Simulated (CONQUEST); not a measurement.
# Geometry relaxation, with input and output: BN (part 2 of 2)

BN (P1, 8 atoms in the cell); Kohn-Sham DFT of a periodic cell, LDA, PseudoDojo NC LDA, no spin polarisation (CONQUEST 1.3); 6×4×3 k-mesh, methfessel-paxton of 0.05 eV. The structure derives from a Materials Project entry. It belongs to a series of runs on one base structure; here: volume scaled by 1.15.

## Log, continued
```
      force: Forces on atoms (Ha/a0)
      force:  Atom   X              Y              Z
      force:     1   0.0002348368   0.0014126203  -0.0046902759
      force:     2   0.0002348368   0.0014126203  -0.0046902759
      force:     3   0.0002348368   0.0014126203  -0.0046902759
      force:     4   0.0002348368   0.0014126203  -0.0046902759
      force:     5  -0.0003239016  -0.0013619926   0.0046199148
      force:     6  -0.0003239016  -0.0013619926   0.0046199148
      force:     7  -0.0003239016  -0.0013619926   0.0046199148
      force:     8  -0.0003239016  -0.0013619926   0.0046199148

      force: Maximum force :        0.00469028(Ha/a0) on atom         2 in z direction
      force: Force Residual:        0.00486584 Ha/a0
      force: Total stress:         21.67743842    -0.05033593    -0.00543699 GPa
                            -0.05033593    21.40190034    -0.09881890
                            -0.00543699    -0.09881890     8.36361510
      force: Average pressure:    -17.14765129 GPa

      Simulation cell dimensions:     4.9800 a0 x     8.5922 a0 x    11.9683 a0

      Atomic coordinates (a0)
         Atom         X         Y         Z  Species
            1    4.9512    1.4255    6.0450        1
            2    4.9512    5.7216    0.0608        1
            3    2.4613    1.4255    0.0608        1
            4    2.4613    5.7216    6.0450        1
            5    2.4621    4.2980    0.0181        2
            6    2.4621    0.0019    6.0023        2
            7    4.9521    4.2980    6.0023        2
            8    4.9521    0.0019    0.0181        2
    sqnm: search direction has magnitude          0.02152852

    GeomOpt - Iter:    3 MaxF:   0.00469028 Ha/a0 E:     -53.32182641 Ha dE:    -0.00049157 Ha

    Force Residual:              0.00486584 Ha/a0
    Maximum force:               0.00469028 Ha/a0
    Force tolerance:             0.00100000 Ha/a0
    Energy change:              -0.00049157 Ha
      single_step: initial energy is       -53.321826 Ha
      PulayMixSC: Starting Pulay mixing, A_up =  0.500 A_dn =  0.500
      PulayMixSC: Spin non-polarised calculation.
          Harris-Foulkes Energy            :       -53.322244669059046 Ha
          Free Energy (E-TS)               :       -53.322242483836831 Ha
      PulayMixSC: Pulay iteration     1 residual:              0.96513E-04
          Harris-Foulkes Energy            :       -53.322235848261776 Ha
          Free Energy (E-TS)               :       -53.322233660687189 Ha
      PulayMixSC: Pulay iteration     2 residual:              0.37117E-04
          Harris-Foulkes Energy            :       -53.322234466397347 Ha
          Free Energy (E-TS)               :       -53.322232276816443 Ha
      PulayMixSC: Pulay iteration     3 residual:              0.30710E-05
          Harris-Foulkes Energy            :       -53.322234613619884 Ha
          Free Energy (E-TS)               :       -53.322232423322298 Ha
      PulayMixSC: Pulay iteration     4 residual:              0.14185E-05
          Harris-Foulkes Energy            :       -53.322234313486298 Ha
          Free Energy (E-TS)               :       -53.322232124373940 Ha
      PulayMixSC: Pulay iteration     5 residual:              0.50162E-07
      PulayMixSC: Reached SCF tolerance of  0.50162E-07 after      5 iterations
      | Number of electrons      =        32.000005
      | GS Energy with kT -> 0   =       -53.322232671652031 Ha
      | Free Energy as E-TS      =       -53.322232124373940 Ha
      |* Harris-Foulkes energy   =       -53.322234313486298 Ha
      |* DFT total energy        =       -53.322234313471959 Ha
      get_E_and_F: Change in energy during last step of electronic optimisation:  0.30013E-06

      force: Forces on atoms (Ha/a0)
      force:  Atom   X              Y              Z
      force:     1  -0.0000548350   0.0004953078  -0.0000167955
      force:     2  -0.0000548350   0.0004953078  -0.0000167955
      force:     3  -0.0000548350   0.0004953078  -0.0000167955
      force:     4  -0.0000548350   0.0004953078  -0.0000167955
      force:     5   0.0000152290  -0.0004594638  -0.0000485824
      force:     6   0.0000152290  -0.0004594638  -0.0000485824
      force:     7   0.0000152290  -0.0004594638  -0.0000485824
      force:     8   0.0000152290  -0.0004594638  -0.0000485824

      force: Maximum force :        0.00049531(Ha/a0) on atom         2 in y direction
      force: Force Residual:        0.00048079 Ha/a0
      force: Total stress:         21.85801661    -0.01025892    -0.00226771 GPa
                            -0.01025892    21.25220620     0.00451712
                            -0.00226771     0.00451712     8.30195557
      force: Average pressure:    -17.13739279 GPa

      Simulation cell dimensions:     4.9800 a0 x     8.5922 a0 x    11.9683 a0

      Atomic coordinates (a0)
         Atom         X         Y         Z  Species
            1    4.9515    1.4267    6.0234        1
            2    4.9515    5.7228    0.0392        1
            3    2.4615    1.4267    0.0392        1
            4    2.4615    5.7228    6.0234        1
            5    2.4617    4.2970    0.0395        2
            6    2.4617    0.0009    6.0237        2
            7    4.9516    4.2970    6.0237        2
            8    4.9516    0.0009    0.0395        2
    sqnm: search direction has magnitude          0.00049037

    GeomOpt - Iter:    4 MaxF:   0.00049531 Ha/a0 E:     -53.32223431 Ha dE:    -0.00040791 Ha

    Force Residual:              0.00048079 Ha/a0
    Maximum force:               0.00049531 Ha/a0
    Force tolerance:             0.00100000 Ha/a0
    Energy change:              -0.00040791 Ha

    GeomOpt converged in    4 iterations
    sqnm: maximum force below threshold:      0.00050 Ha/a0

    BIBLIOGRAPHY: Please consider citing the following references in the conquest.bib file

    CONQUEST:         Bowler2002pt, Miyazaki2004, Nakata2020
    Basis:            Bowler2019
    DM:               Bowler:2006xr
    Pseudopotentials: Hamann2013, Bowler2019
    XC references from LibXC:
      P. A. M. Dirac.,  Math. Proc. Cambridge Philos. Soc. 26, 376 (1930)
```

## File coords.dat
```
    4.9799866410     0.0000000000     0.0000000000
    0.0000000000     8.5922004110     0.0000000000
    0.0000000000     0.0000000000    11.9683293867
8
  0.0395709738   1.4440094972   6.0739331479 1 T T T
  0.0395709738   5.7401097027   0.0897684546 1 T T T
  2.5295642943   1.4440094972   0.0897684546 1 T T T
  2.5295642943   5.7401097027   6.0739331479 1 T T T
  2.3937202187   4.2795344431  11.9575219852 2 T T T
  2.3937202187   8.5756346486   5.9733572919 2 T T T
  4.8837135392   4.2795344431   5.9733572919 2 T T T
  4.8837135392   8.5756346486  11.9575219852 2 T T T
```

## File coord_next.dat
```
      4.97998664099999999      0.00000000000000000      0.00000000000000000
      0.00000000000000000      8.59220041100000032      0.00000000000000000
      0.00000000000000000      0.00000000000000000     11.96832938670000068
       8
      4.95152847120343242      1.42673426895885869      6.02340270248200138     1  T  T  T
      4.95152847120341733      5.72283447445876803      0.03923800912676168     1  T  T  T
      2.46153515070336804      1.42673426895882693      0.03923800912679652     1  T  T  T
      2.46153515070337336      5.72283447445883375      6.02340270248206533     1  T  T  T
      2.46165224184782083      4.29702282783762257      0.03952948704895104     2  T  T  T
      2.46165224184749354      0.00092262233731069      6.02369418039195281     2  T  T  T
      4.95164556234744246      4.29702282783736145      6.02369418039199278     2  T  T  T
      4.95164556234783415      0.00092262233766978      0.03952948704892931     2  T  T  T
```

## Trajectory as extended XYZ (Å, eV, eV/Å), 5 frames, from step=0 to step=4
```
8
Lattice="2.6353 0.0000 0.0000 0.0000 4.5468 0.0000 0.0000 0.0000 6.3334" Properties=species:S:1:pos:R:3:forces:R:3 step=0 energy=-1450.49137
N     0.0209    0.7641    3.2142   -2.7341  -0.4411  -0.5414
N     0.0209    3.0375    0.0475   -2.7341  -0.4411  -0.5414
N     1.3386    0.7641    0.0475   -2.7341  -0.4411  -0.5414
N     1.3386    3.0375    3.2142   -2.7341  -0.4411  -0.5414
B     1.2667    2.2646    6.3276    2.7460   0.4429   0.5422
B     1.2667    4.5380    3.1610    2.7460   0.4429   0.5422
B     2.5844    2.2646    3.1610    2.7460   0.4429   0.5422
B     2.5844    4.5380    6.3276    2.7460   0.4429   0.5422
8
Lattice="2.6353 0.0000 0.0000 0.0000 4.5468 0.0000 0.0000 0.0000 6.3334" Properties=species:S:1:pos:R:3:forces:R:3 step=1 energy=-1450.90933
N     2.6281    0.7596    3.2086   -0.6115  -0.3402  -0.4423
N     2.6281    3.0330    0.0419   -0.6115  -0.3402  -0.4423
N     1.3105    0.7596    0.0419   -0.6115  -0.3402  -0.4423
N     1.3105    3.0330    3.2086   -0.6115  -0.3402  -0.4423
B     1.2950    2.2692    6.3332    0.6092   0.3396   0.4424
B     1.2950    4.5426    3.1665    0.6092   0.3396   0.4424
B     2.6126    2.2692    3.1665    0.6092   0.3396   0.4424
B     2.6126    4.5426    6.3332    0.6092   0.3396   0.4424
8
Lattice="2.6353 0.0000 0.0000 0.0000 4.5468 0.0000 0.0000 0.0000 6.3334" Properties=species:S:1:pos:R:3:forces:R:3 step=2 energy=-1450.94744
N     2.6221    0.7561    3.2041   -0.1462  -0.0709  -0.3500
N     2.6221    3.0295    0.0374   -0.1462  -0.0709  -0.3500
N     1.3045    0.7561    0.0374   -0.1462  -0.0709  -0.3500
N     1.3045    3.0295    3.2041   -0.1462  -0.0709  -0.3500
B     1.3009    2.2726    0.0044    0.1443   0.0725   0.3485
B     1.3009    4.5460    3.1710    0.1443   0.0725   0.3485
B     2.6186    2.2726    3.1710    0.1443   0.0725   0.3485
B     2.6186    4.5460    0.0044    0.1443   0.0725   0.3485
8
Lattice="2.6353 0.0000 0.0000 0.0000 4.5468 0.0000 0.0000 0.0000 6.3334" Properties=species:S:1:pos:R:3:forces:R:3 step=3 energy=-1450.96081
N     2.6201    0.7544    3.1989    0.0121   0.0726  -0.2412
N     2.6201    3.0278    0.0322    0.0121   0.0726  -0.2412
N     1.3024    0.7544    0.0322    0.0121   0.0726  -0.2412
N     1.3024    3.0278    3.1989    0.0121   0.0726  -0.2412
B     1.3029    2.2744    0.0096   -0.0167  -0.0700   0.2376
B     1.3029    0.0010    3.1763   -0.0167  -0.0700   0.2376
B     2.6206    2.2744    3.1763   -0.0167  -0.0700   0.2376
B     2.6206    0.0010    0.0096   -0.0167  -0.0700   0.2376
8
Lattice="2.6353 0.0000 0.0000 0.0000 4.5468 0.0000 0.0000 0.0000 6.3334" Properties=species:S:1:pos:R:3:forces:R:3 step=4 energy=-1450.97191
N     2.6202    0.7550    3.1874   -0.0028   0.0255  -0.0009
N     2.6202    3.0284    0.0208   -0.0028   0.0255  -0.0009
N     1.3026    0.7550    0.0208   -0.0028   0.0255  -0.0009
N     1.3026    3.0284    3.1874   -0.0028   0.0255  -0.0009
B     1.3027    2.2739    0.0209    0.0008  -0.0236  -0.0025
B     1.3027    0.0005    3.1876    0.0008  -0.0236  -0.0025
B     2.6203    2.2739    3.1876    0.0008  -0.0236  -0.0025
B     2.6203    0.0005    0.0209    0.0008  -0.0236  -0.0025
```

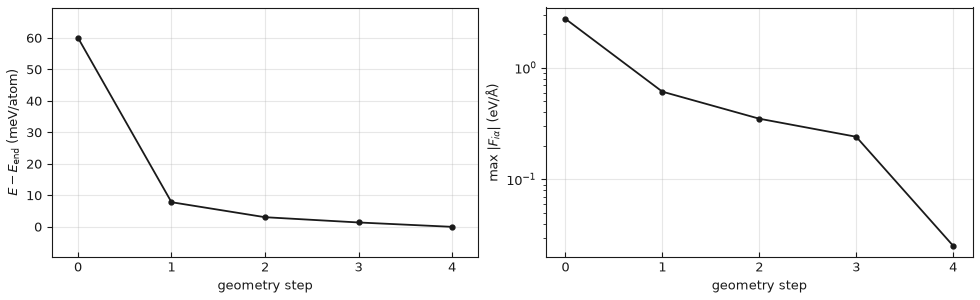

Progress of the relaxation, step by step (steps are counted from 0).

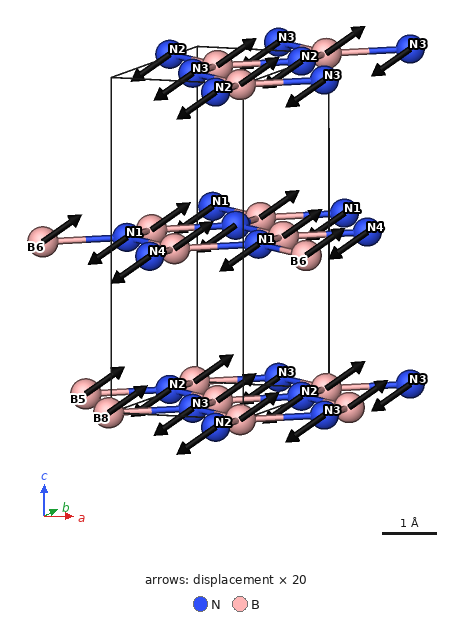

The starting structure with the displacements as black arrows, magnified 20 times (ball-and-stick view of the cell of the calculation, with bonded neighbours outside it, seen slightly off an axis). The energy falls by 60.1 meV per atom in 4 geometry steps. Largest force component: 2.7 eV/Å at the start, 0.025 eV/Å at the end. The largest moves, 0.046 Å, are those of 8 atoms (N1, N2, N3, N4 and others). Largest moves by element: N 0.046 Å, B 0.046 Å. The lattice vectors keep their values. Among the contacts that change: N1–B6 1.591 → 1.518 Å, N1–B7 1.503 → 1.519 Å. Among the angles that change: B5–N3–B8 124.4° → 119.8°, N2–B8–N3 124.4° → 119.8°, B5–N3–B8 116.2° → 119.8°. The space group (tolerance 0.01 Å) goes from P1 (No. 1) to Fmm2 (No. 42). (Atoms are counted from 1 in the order of the input.)

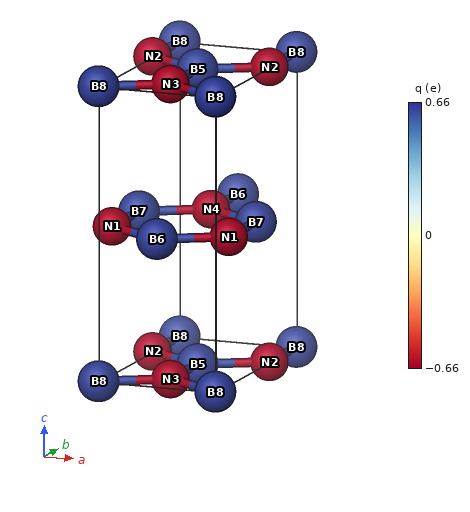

Mulliken charges, as the colour of each atom (ball-and-stick view of the cell of the calculation, seen slightly off an axis; atoms are numbered from 1 in the order of the input). By element: N −0.63 and B +0.63 e.

The run was set up as follows.

## Input file
```
IO.Title BN
IO.Coordinates coords.dat
IO.FractionalAtomicCoords F
IO.Iprint 2
IO.Iprint_init 1
General.NumberOfSpecies 2
General.PseudopotentialType hamann
AtomMove.TypeOfRun sqnm
AtomMove.FullStress T
Grid.GridCutoff 120
DM.SolutionMethod diagon
Diag.MPMesh T
Diag.GammaCentred T
Diag.MPMeshX 6
Diag.MPMeshY 4
Diag.MPMeshZ 3
Diag.kT 0.00183747
minE.SCTolerance 1e-6
Diag.SmearingType 1
Diag.MPOrder 2
SC.MaxIters 100
IO.AtomChargeOutput T
AtomMove.NumSteps 30
AtomMove.WriteExtXYZ T
AtomMove.OutputFreq 1
AtomMove.WriteXSF F
AtomMove.MaxForceTol 1e-3
%block ChemicalSpeciesLabel
1 14.010 N
2 10.810 B
%endblock
```

Command:
```bash
Conquest
```

## Summary

```tsv
quantity	value
outcome	converged
space group (tolerance 0.01 Å)	P1 (1) → Fmm2 (42)
electrons treated	32
free energy	−1450.9719 eV
Fermi energy	−8.020 eV
gap on the k-point mesh	3.39 eV
pressure	−17.14 GPa
final volume	75.89 Å³
largest force (length of the vector) at the end	0.026 eV/Å
final cell	a = 2.635 Å, b = 4.547 Å, c = 6.333 Å, α = 90.00°, β = 90.00°, γ = 90.00°
hardware	1 thread of Intel Xeon (Sapphire Rapids), 16 GiB of memory available, shared host
```

## Remarks

Points of doubt noted for this run: small atomic basis.
